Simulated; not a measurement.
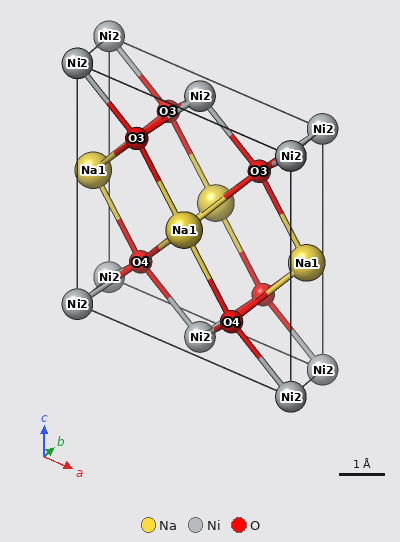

The input geometry (ball-and-stick view of the cell 2 times as large as that of the calculation, set on its symmetry axes, seen slightly off an axis; atoms are numbered from 1 in the order of the input). An atom can appear more than once, as a periodic image. Near neighbours in the periodic cell (some may lie outside the picture): Na has 6 O at 2.29 to 2.34 Å; Ni has 6 O at 1.95 to 2.17 Å; O has 3 Na at 2.29 to 2.34 Å and 3 Ni at 1.95 to 2.17 Å.

## Single-point calculation, with input and output: NaNiO₂ (part 1 of 2)

System: NaNiO₂ (C2/m, 4 atoms in the cell).
Method: DFT r2SCAN+U, scalar-relativistic, plane waves, PAW, Ueff = 1 eV on Ni atom 2 d, spin-polarised.

The structure derives from an entry of the Crystallography Open Database. It belongs to a series of runs on one base structure; here: natural orbitals of the symmetric run, filled by rank. Figures and captions count atoms from 1; the log counts them from 0 in places.

## What the program printed
```
Na: projections on atomic orbitals take those of the free atom [He] 2s2 2p6 3s1, of charge +0.00 (hamiltonian.pseudopotentials.projection_atoms); the dataset's partial waves leave at most 1.8e-8 of an orbital's norm unspanned inside its sphere
Ni: projections on atomic orbitals take those of the free atom [Ne] 3s2 3p6 3d8 4s2, of charge +0.00 (hamiltonian.pseudopotentials.projection_atoms); the dataset's partial waves leave at most 1.6e-6 of an orbital's norm unspanned inside its sphere
O: projections on atomic orbitals take those of the free atom [He] 2s2 2p4, of charge +0.00 (hamiltonian.pseudopotentials.projection_atoms); the dataset's partial waves leave at most 1.9e-8 of an orbital's norm unspanned inside its sphere
Engine: dft, aarch64-unknown-linux-gnu
Pseudopotentials: kind: paw
Pseudopotential: Na, paw, valence charge 9, recommended cutoff 500 eV (meta_gga), Na.paw
Pseudopotential: Ni, paw, valence charge 18, recommended cutoff 500 eV (meta_gga), Ni.paw
Pseudopotential: O, paw, valence charge 6, recommended cutoff 500 eV (meta_gga), O.paw
Functional definition: r2SCAN
  parameter k0 = 0.174
  parameter k1 = 0.065
  parameter a1 = 4.9479
  exchange = r2scan_x(k0 = k0, k1 = k1, a1 = a1)
  correlation = r2scan_c
Crystal: 4 atoms, lattice volume = 39.908 Å³
Basis set: ecut = 500 eV, 1021 PW (Γ), exchange–correlation on 96×96×180 points (64 copies of the dense FFT grid, shifted against one another)
Bands: 26, of which v1, the nominal top of the filled ones, is band 20 counted from 1 (19 counted from 0)
Symmetry: 4 space group operations
Space group: C2/m (ITA 12), of the structure as read, at distance tolerance 3.4e-5 Å
Magnetic group: BNS 12.58 (UNI 65), of the structure as read, at distance tolerance 3.4e-5 Å
k-points: 78 of 256
Non-local potential: Na, projectors of the file, l = 0: 3, l = 1: 2, l = 2: 1
Non-local potential: Ni, projectors of the file, l = 0: 3, l = 1: 2, l = 2: 3, l = 3: 1
Non-local potential: O, projectors of the file, l = 0: 2, l = 1: 2, l = 2: 1
PAW form: soft (Blöchl's): semilocal exchange-correlation on the pseudo side does not see the compensation charge
PAW frozen core: Na, regenerated for the run's functional (the file was generated under x = pbe(κ = 0.804, μ = 0.2195149727645171), c = pbe(β = 0.06672455060314922))
PAW frozen core: Ni, regenerated for the run's functional (the file was generated under x = pbe(κ = 0.804, μ = 0.2195149727645171), c = pbe(β = 0.06672455060314922))
PAW frozen core: O, regenerated for the run's functional (the file was generated under x = pbe(κ = 0.804, μ = 0.2195149727645171), c = pbe(β = 0.06672455060314922))
PAW one-centre angular grid: Na, 302 points (default); XC on 339 of its mesh's 2595 points in the sphere
PAW one-centre angular grid: Ni, 590 points (default); XC on 160 Gauss nodes
PAW one-centre angular grid: O, 302 points (default); XC on 160 Gauss nodes
Initial density: superposition of atomic densities (chi_scale 0.1, normalization cell, long waves kept (reshape's long-wave potential 0.10 eV rms))
Starting moments: Σ|m| = 3 μB on 1 of 4 sites
Initial wavefunctions: pseudopotential atomic-orbital guess
Functional: x = r2scan, c = r2scan; τ floored in thin density (d = 2e-4 eV/Å³)
SCF iter   1: F=—  HF=-8471.776859 eV  |F-HF|=—  |Δ(HF+E_count)|=         —  Δρ=2.58e-1 (↑7.09e-2 ↓2.58e-1)  dr2=1.69e1  dr2_τ=9.46e-2  dr2_m=7.51e0  M=1.011 μB ∫|m|=1.115 μB  β_m=0.30  ethr=3.10e-3  ⟨swp⟩=5.2  Hψ=15865  notcnv=0
preconditioner: auto → Kerker (q_TF=auto, 2.718 Å⁻¹)  [metal: Δε(μ)=0.014 eV  Ē_g=19.523 eV  σ=0.050 eV  W_gap=0.16  n_scr=16 (ndim 8)  ℏωp=31.7 eV  f_vac=0.000  D(μ)=1.81/eV (n_scr^D=18)]
spin=Collinear: Kerker preconditioning applied to the charge; magnetization (m = ρ↑ − ρ↓) channel mixes plain (no charge-response kernel on spin).
SCF iter   2: F=—  HF=-8470.738667 eV  |F-HF|=—  |Δ(HF+E_count)|=    1.04e0  Δρ=6.38e-2 (↑6.38e-2 ↓6.07e-2)  dr2=3.06e0  dr2_τ=9.46e-2  dr2_m=4.47e-1  M=2.108 μB ∫|m|=2.128 μB  β_m=0.30  ethr=3.10e-3  ⟨swp⟩=3.8  Hψ=9973  notcnv=0  defer=275  κ⁻¹=1.0e0(r=1)
SCF iter   3: F=—  HF=-8470.886032 eV  |F-HF|=—  |Δ(HF+E_count)|=   1.47e-1  Δρ=6.02e-2 (↑5.18e-2 ↓6.02e-2)  dr2=8.75e-1  dr2_τ=2.01e-2  dr2_m=8.43e-1  M=1.585 μB ∫|m|=1.671 μB  β_m=0.30  ethr=3.10e-3  ⟨swp⟩=2.6  Hψ=7130  notcnv=0  defer=266  κ⁻¹=2.7e-3(r=2)
SCF iter   4: F=—  HF=-8471.066435 eV  |F-HF|=—  |Δ(HF+E_count)|=   1.80e-1  Δρ=5.34e-2 (↑4.73e-2 ↓5.34e-2)  dr2=2.11e-1  dr2_τ=6.41e-3  dr2_m=8.76e-1  M=1.265 μB ∫|m|=1.493 μB  β_m=0.30  ethr=2.24e-3  ⟨swp⟩=2.4  Hψ=7825  notcnv=0  defer=257  κ⁻¹=5.4e-4(r=3)
SCF iter   5: F=—  HF=-8471.176082 eV  |F-HF|=—  |Δ(HF+E_count)|=   1.10e-1  Δρ=5.01e-2 (↑5.01e-2 ↓3.59e-2)  dr2=1.97e-1  dr2_τ=4.61e-3  dr2_m=6.45e-1  M=1.129 μB ∫|m|=1.427 μB  β_m=0.30  ethr=5.42e-4  ⟨swp⟩=2.7  Hψ=6272  notcnv=0  defer=257  κ⁻¹=2.4e-4(r=4)
SCF iter   6: F=—  HF=-8471.233803 eV  |F-HF|=—  |Δ(HF+E_count)|=   5.77e-2  Δρ=4.02e-2 (↑4.02e-2 ↓3.27e-2)  dr2=4.50e-2  dr2_τ=3.45e-3  dr2_m=4.81e-1  M=1.014 μB ∫|m|=1.367 μB  β_m=0.30  ethr=5.06e-4  ⟨swp⟩=2.4  Hψ=6091  notcnv=0  defer=273  κ⁻¹=6.2e-5(r=5)
SCF iter   7: F=—  HF=-8471.294049 eV  |F-HF|=—  |Δ(HF+E_count)|=   6.02e-2  Δρ=3.20e-2 (↑2.37e-2 ↓3.20e-2)  dr2=3.75e-2  dr2_τ=2.06e-3  dr2_m=2.71e-1  M=1.000 μB ∫|m|=1.347 μB  β_m=0.30  ethr=1.15e-4  ⟨swp⟩=2.8  Hψ=7164  notcnv=0  defer=265  κ⁻¹=1.2e-5(r=6)
SCF iter   8: F=—  HF=-8471.332562 eV  |F-HF|=—  |Δ(HF+E_count)|=   3.85e-2  Δρ=2.39e-2 (↑1.76e-2 ↓2.39e-2)  dr2=1.64e-2  dr2_τ=9.96e-4  dr2_m=1.55e-1  M=1.000 μB ∫|m|=1.329 μB  β_m=0.30  ethr=9.62e-5  ⟨swp⟩=2.3  Hψ=5854  notcnv=0  defer=265  κ⁻¹=1.2e-6(r=7)
SCF iter   9: F=—  HF=-8471.349382 eV  |F-HF|=—  |Δ(HF+E_count)|=   1.68e-2  Δρ=1.67e-2 (↑1.67e-2 ↓1.48e-2)  dr2=1.68e-3  dr2_τ=5.41e-4  dr2_m=9.02e-2  M=1.000 μB ∫|m|=1.314 μB  β_m=1.20  ethr=4.22e-5  ⟨swp⟩=2.0  Hψ=5339  notcnv=0  defer=267
Mixer restart at iter 9: flushing history
spin-set hold released at iteration 9 (site moments contracting): the magnetisation degrees of freedom join the quasi-Newton model from the next iteration; the mixer history was flushed
SCF iter  10: F=—  HF=-8471.295080 eV  |F-HF|=—  |Δ(HF+E_count)|=   5.43e-2  Δρ=2.40e-3 (↑2.38e-3 ↓2.40e-3)  dr2=3.64e-4  dr2_τ=5.11e-5  dr2_m=1.94e-3  M=1.000 μB ∫|m|=1.312 μB  β_m=1.20  ethr=4.31e-6  ⟨swp⟩=3.0  Hψ=8138  notcnv=0  defer=270  κ⁻¹=1.0e0(r=1)
SCF iter  11: F=—  HF=-8471.340350 eV  |F-HF|=—  |Δ(HF+E_count)|=   4.53e-2  Δρ=1.18e-3 (↑1.18e-3 ↓9.66e-4)  dr2=2.85e-4  dr2_τ=7.08e-6  dr2_m=3.06e-4  M=1.000 μB ∫|m|=1.302 μB  β_m=1.20  ethr=9.34e-7  ⟨swp⟩=2.5  Hψ=7473  notcnv=0  defer=267  κ⁻¹=1.9e-1(r=2)
Mixer restart at iter 11: flushing history
SCF iter  12: F=-8471.728618 eV  HF=-8471.340429 eV  |F-HF|=3.88e-1  |Δ(HF+E_count)|=         —  Δρ=1.18e-3 (↑1.18e-3 ↓9.65e-4)  dr2=2.85e-4  dr2_τ=7.07e-6  dr2_m=3.06e-4  M=1.000 μB ∫|m|=1.302 μB  β_m=1.20  ethr=7.32e-7  ⟨swp⟩=1.0  Hψ=4428  notcnv=0  defer=267
SCF iter  13: F=-8471.733760 eV  HF=-8471.535914 eV  |F-HF|=1.98e-1  |Δ(HF+E_count)|=   1.95e-1  Δρ=2.67e-3 (↑2.67e-3 ↓4.92e-4)  dr2=1.56e-3  dr2_τ=1.75e-5  dr2_m=7.32e-4  M=1.000 μB ∫|m|=1.283 μB  β_m=1.20  ethr=7.31e-7  ⟨swp⟩=2.0  Hψ=7538  notcnv=0  defer=267  κ⁻¹=1.0e0(r=1)
SCF iter  14: F=-8471.743548 eV  HF=-8471.733553 eV  |F-HF|=9.99e-3  |Δ(HF+E_count)|=   1.98e-1  Δρ=1.52e-3 (↑1.52e-3 ↓1.45e-3)  dr2=9.07e-4  dr2_τ=5.37e-5  dr2_m=3.34e-4  M=1.000 μB ∫|m|=1.220 μB  β_m=1.20  ethr=7.31e-7  ⟨swp⟩=3.0  Hψ=10019  notcnv=0  defer=269  κ⁻¹=5.3e-3(r=2)
SCF iter  15: F=-8471.744948 eV  HF=-8471.738540 eV  |F-HF|=6.41e-3  |Δ(HF+E_count)|=   4.99e-3  Δρ=1.43e-3 (↑1.43e-3 ↓7.37e-4)  dr2=6.08e-4  dr2_τ=8.50e-6  dr2_m=1.85e-4  M=1.000 μB ∫|m|=1.205 μB  β_m=1.20  ethr=7.31e-7  ⟨swp⟩=2.0  Hψ=7911  notcnv=0  defer=269  κ⁻¹=7.3e-4(r=3)
SCF iter  16: F=-8471.746516 eV  HF=-8471.743195 eV  |F-HF|=3.32e-3  |Δ(HF+E_count)|=   4.65e-3  Δρ=7.04e-4 (↑7.04e-4 ↓5.36e-4)  dr2=2.00e-4  dr2_τ=2.38e-6  dr2_m=6.42e-5  M=1.000 μB ∫|m|=1.185 μB  β_m=1.20  ethr=7.31e-7  ⟨swp⟩=2.0  Hψ=7619  notcnv=0  defer=269  κ⁻¹=2.0e-4(r=4)
SCF iter  17: F=-8471.747805 eV  HF=-8471.747557 eV  |F-HF|=2.49e-4  |Δ(HF+E_count)|=   4.36e-3  Δρ=5.07e-4 (↑2.42e-4 ↓5.07e-4)  dr2=1.42e-4  dr2_τ=5.87e-7  dr2_m=8.89e-6  M=1.000 μB ∫|m|=1.154 μB  β_m=1.20  ethr=5.14e-7  ⟨swp⟩=2.5  Hψ=7741  notcnv=0  defer=269  κ⁻¹=4.5e-5(r=5)
SCF iter  18: F=-8471.747887 eV  HF=-8471.747767 eV  |F-HF|=1.20e-4  |Δ(HF+E_count)|=   2.10e-4  Δρ=3.98e-4 (↑2.17e-4 ↓3.98e-4)  dr2=9.44e-5  dr2_τ=5.32e-7  dr2_m=5.74e-6  M=1.000 μB ∫|m|=1.150 μB  β_m=1.20  ethr=3.64e-7  ⟨swp⟩=1.1  Hψ=4623  notcnv=0  defer=269  κ⁻¹=1.0e-5(r=6)
SCF iter  19: F=-8471.747965 eV  HF=-8471.747919 eV  |F-HF|=4.52e-5  |Δ(HF+E_count)|=   1.52e-4  Δρ=1.21e-4 (↑1.08e-4 ↓1.21e-4)  dr2=1.03e-5  dr2_τ=1.26e-7  dr2_m=1.56e-6  M=1.000 μB ∫|m|=1.146 μB  β_m=1.20  ethr=2.42e-7  ⟨swp⟩=1.7  Hψ=5139  notcnv=0  defer=269  κ⁻¹=1.5e-6(r=7)
SCF iter  20: F=-8471.747988 eV  HF=-8471.747981 eV  |F-HF|=7.28e-6  |Δ(HF+E_count)|=   6.13e-5  Δρ=6.43e-5 (↑6.43e-5 ↓5.45e-5)  dr2=1.95e-6  dr2_τ=3.03e-8  dr2_m=7.75e-8  M=1.000 μB ∫|m|=1.142 μB  β_m=1.20  ethr=2.65e-8  ⟨swp⟩=2.0  Hψ=6834  notcnv=0  defer=269  κ⁻¹=7.4e-7(r=8)
SCF iter  21: F=-8471.747990 eV  HF=-8471.747989 eV  |F-HF|=1.07e-6  |Δ(HF+E_count)|=   8.49e-6  Δρ=5.16e-5 (↑5.16e-5 ↓4.79e-5)  dr2=1.41e-6  dr2_τ=9.94e-9  dr2_m=1.76e-8  M=1.000 μB ∫|m|=1.141 μB  β_m=1.20  ethr=5.01e-9  ⟨swp⟩=2.0  Hψ=6854  notcnv=0  defer=270  κ⁻¹=4.7e-7(r=8)
SCF iter  22: F=-8471.747991 eV  HF=-8471.747990 eV  |F-HF|=4.52e-7  |Δ(HF+E_count)|=   9.83e-7  Δρ=2.02e-5 (↑1.96e-5 ↓2.02e-5)  dr2=2.72e-7  dr2_τ=3.22e-9  dr2_m=6.34e-9  M=1.000 μB ∫|m|=1.140 μB  β_m=1.20  ethr=3.62e-9  ⟨swp⟩=2.2  Hψ=5480  notcnv=0  defer=270  κ⁻¹=1.1e-4(r=8)
SCF iter  23: F=-8471.747991 eV  HF=-8471.747991 eV  |F-HF|=1.35e-7  |Δ(HF+E_count)|=   4.62e-7  Δρ=9.04e-6 (↑5.79e-6 ↓9.04e-6)  dr2=4.91e-8  dr2_τ=5.20e-10  dr2_m=5.97e-9  M=1.000 μB ∫|m|=1.140 μB  β_m=1.20  ethr=2.56e-10  ⟨swp⟩=12.3  Hψ=28897  notcnv=0  κ⁻¹=9.4e-6(r=8)
SCF iter  24: F=-8471.747991 eV  HF=-8471.747991 eV  |F-HF|=1.12e-7  |Δ(HF+E_count)|=   8.95e-8  Δρ=4.89e-6 (↑4.89e-6 ↓4.01e-6)  dr2=1.12e-8  dr2_τ=1.91e-10  dr2_m=1.71e-9  M=1.000 μB ∫|m|=1.140 μB  ethr=1.26e-10  ⟨swp⟩=7.6  Hψ=23369  notcnv=0
SCF 1 converged in 24 iterations: F = -8471.747991 eV  dr2 = 1.12e-8
  greatest PAW one-centre occupation: 1.002 electrons in one spin orbital (limit 2), on the Ni atom at site 1 (counted from 0), in its partial waves of l = 1
```

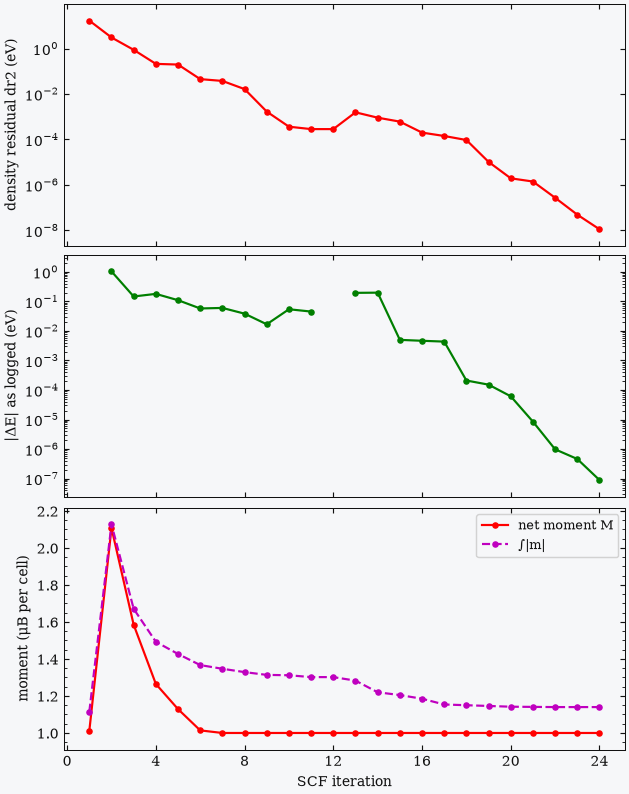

Convergence of the self-consistent field: density residual dr2, size of the energy change and magnetic moment against the SCF iteration. The residual comes down, with one marked jump up, by a factor of about 5, at step 13. The net moment starts and ends at 1.0 μB per cell, with excursions between 1.0 and 2.1 on the way.

```
this state was not tested for a lower state beside it, because the mixer in use, unlike msr1, does not test its closes by its own steps (another_mixer; see scf.mixing.algorithm and scf.lower_state_search)
SCF converged after 24 iterations
Magnetization: 1.0000 μB (20.0000 up, 19.0000 down)
Absolute magnetization: 1.1470 μB (∫|ρ↑−ρ↓|, with the PAW one-centre terms)
Spin contamination: 0.0323 ħ² per cell (⟨S²⟩ above its minimum at these occupations)
Per-site moments (μB) at R_I (Å): [(0.0017823536369641448, 0.9450109554685434), (0.9033903445793501, 0.8050068638947996), (0.03253385013029517, 0.8050068638947996), (0.03253385013029517, 0.8050068638947997)]
Free energy (F): -8471.747991 eV
Harris-Foulkes:  -8471.747991 eV  (|F-HF|=1.12e-7)
Internal energy: -8471.747985 eV  (E = F + TS)
E sigma→0 (E₀):  -8471.747988 eV
Entropy (-TS):   -0.000006 eV (-0.001 meV/atom)
Fermi energy:    9.147798 eV
```

Timing: the run behind this (4 atoms in its input) took 13 s on 4 threads of Arm Neoverse V2, with a peak memory of 0.64 GiB. Launch command: `dft run input.yaml --threads 4 --pin off --max-ram 6144MiB --backend cpu --events-out ev --progress --plain --runs-dir out`. The host was shared with other jobs. The program was a development build.
